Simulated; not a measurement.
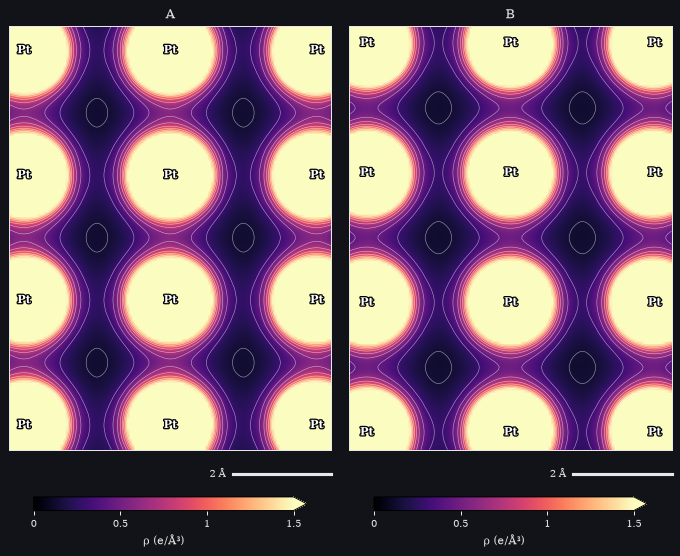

Pt. The valence pseudo-density of two cells that differ in size and shape, on the (101) plane of each (indices in the axes of the calculation cell), at one length scale and on one colour scale: B has 15.1 Å³ an atom and A 14.5.

The calculation used an electronic-structure code, DFT PBE, scalar-relativistic, plane waves, PAW.

The density is the valence pseudo-density of a PAW calculation; it isn't the true density close to the nuclei.

The larger cell:

```yaml
crystal:
  lattice:
    - [0.19850, 2.06436, 2.06436]
    - [2.06436, 0.19850, 2.06436]
    - [2.06436, 2.06436, 0.19850]
  atoms:
    - { symbol: Pt, position: [0.00000, 0.00000, 0.00000] }
```

The smaller cell: a = 2.976 Å, b = 2.976 Å, c = 2.976 Å, α = 50.52°, β = 50.52°, γ = 50.52°.

**What changes from the larger cell to the smaller?**

From the larger cell to the smaller, the shortest Pt–Pt contact goes from 2.64 to 2.54 Å, and the density at its midpoint from 0.48 to 0.58 e/Å³; the pressure goes from 18 to 44 GPa.

PAW datasets: the set soft_1.

Timing: of two timed runs behind this (PBE single point), the shorter needed 23 s of wall time and the longer 25 s, on one thread of Arm Neoverse N1. The hosts were shared with other jobs. The program was a development build.
